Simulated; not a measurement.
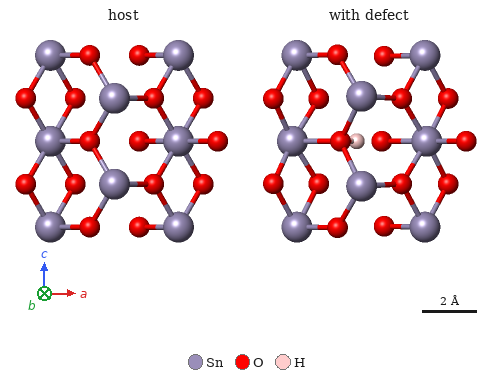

Left: perfect SnO₂. Right: the same region with one point defect, after relaxing the atoms in a supercell of 24 sites. Style: ball-and-stick. Shown: the atoms within 4.6 Å of one point, in a slice 5.0 Å thick across the line of sight, along the b axis.

Level of theory: DFT PBE, scalar-relativistic, plane waves, PAW. Settings: plane-wave cutoff 420 eV; k-point mesh 3 × 3 × 3; occupations gaussian; smearing width 0.01 eV; collinear spin. The cell is small and the k-mesh coarse, so the numbers are rough. The axes drawn are those of the host's conventional cell.

Question: Which defect is it?

Answer: An extra hydrogen atom is put between the host's atoms (an interstitial).

The charge state of the cell is 0.

Question: What does the relaxation do around it?

Answer: The H atom starts with 3 O at 1.80 to 1.82 Å, 1 Sn at 1.84 Å around its place and ends with 1 O at 1.00 Å. Of the host's atoms, an oxygen atom moves furthest from its site, by 0.35 Å. The H atom itself moves about 0.94 Å from where it was put, the exact value depending on how a shift of the host is counted.

Wall-clock times, where recorded: PBE single point (24 atoms), 4.1 s on 4 threads of Intel Xeon Platinum 8488C (Sapphire Rapids); PBE relaxation (25 atoms), 4.2 min on 4 threads of Intel Xeon 6975P-C (Granite Rapids). Each time covers all that its run computed. The machines were shared, so the times are rough. The program was a development build.
